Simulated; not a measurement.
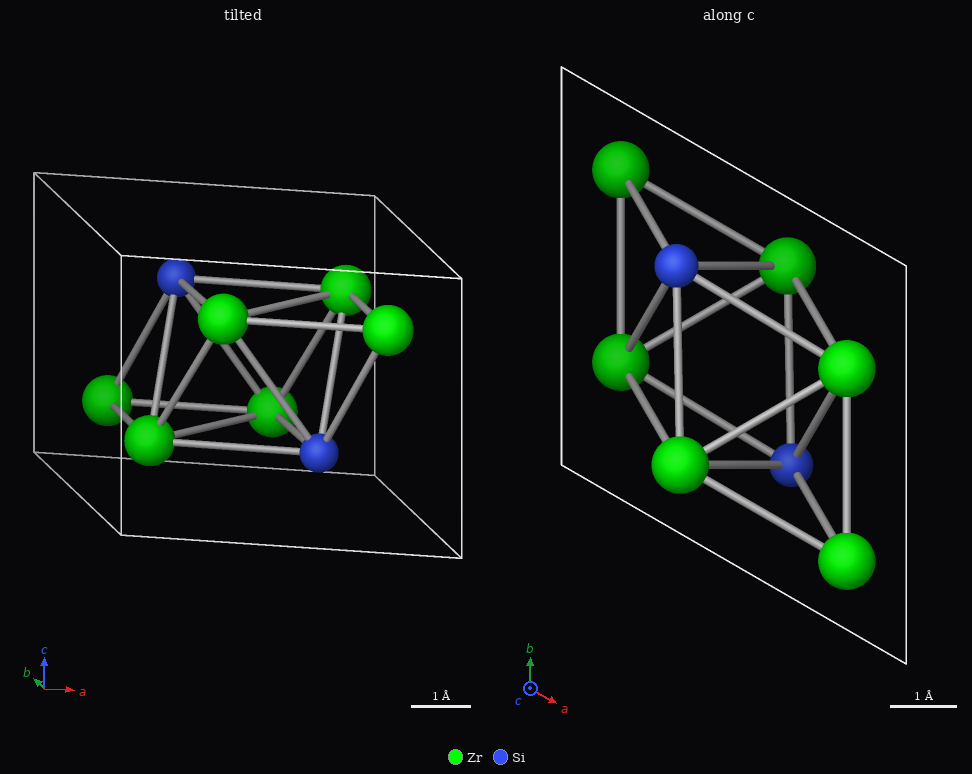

Crystal structure, ball-and-stick style, seen slightly off an axis and along the c axis. One conventional unit cell is framed, with atoms on its boundary repeated. Cell: a = 6.10 Å, b = 6.10 Å, c = 4.96 Å, α = 90.00°, β = 90.00°, γ = 120.00°.

The initial geometry was a structure listed in the Materials Project. Earlier steps of the study, as a rule a relaxation of our own, may have changed the cell and positions, so they can lie some per cent off the listed ones. The program was used for an electronic-structure calculation on it.

Notes on the structure:

It has the composition Zr₃Si. The symmetry is that of P6_3/mmc (No. 194), on a primitive hexagonal lattice. One cell contains 6 Zr, 2 Si, 8 atoms in all. Each Zr has eight Zr and four Si in a distorted anticuboctahedral arrangement (about 2.9 to 3.1 Å to Zr, 3.0 Å to Si). Each Si atom is coordinated by twelve Zr in an anticuboctahedral arrangement at about 3.0 Å. The bonds build a three-dimensional framework.

Results below were computed with DFT PBE, scalar-relativistic, plane waves, PAW; the settings were plane-wave cutoff 420 eV, a 6×6×8 k-point grid, Gaussian smearing of 0.1 eV, no spin polarisation.

Predict the gap.

No gap: in this calculation bands cross the Fermi level.

State the Bader charges by element.

Zr +0.53 e; Si -1.58 e.

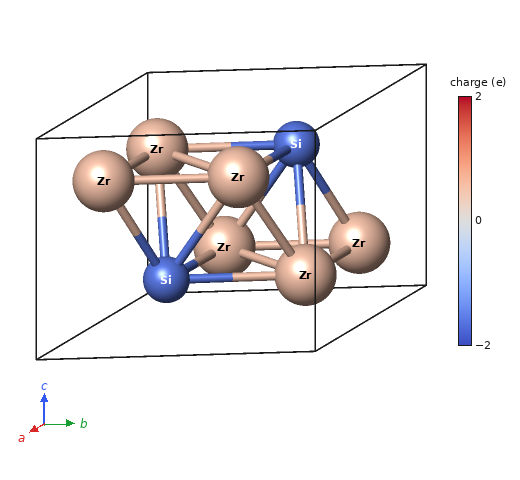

The atoms coloured by those charges. The run's cell of 8 atoms is drawn.

Are forces and stress small enough to call this relaxed?

Yes. All forces vanish to within 0.01 eV/Å. The pressure is 0.0 GPa, close to zero.

Time and hardware: the PBE single point behind this (8 atoms in its input) took 3.7 min on one thread of Intel Xeon at 2.5 GHz (Skylake/Cascade Lake), with a peak memory of 0.9 GiB. The command was `dft run input.yaml --threads 1 --pin off --max-ram 2560MiB --backend cpu --events-out ev --progress --plain --runs-dir out`. The host was shared, and the program was a development build.
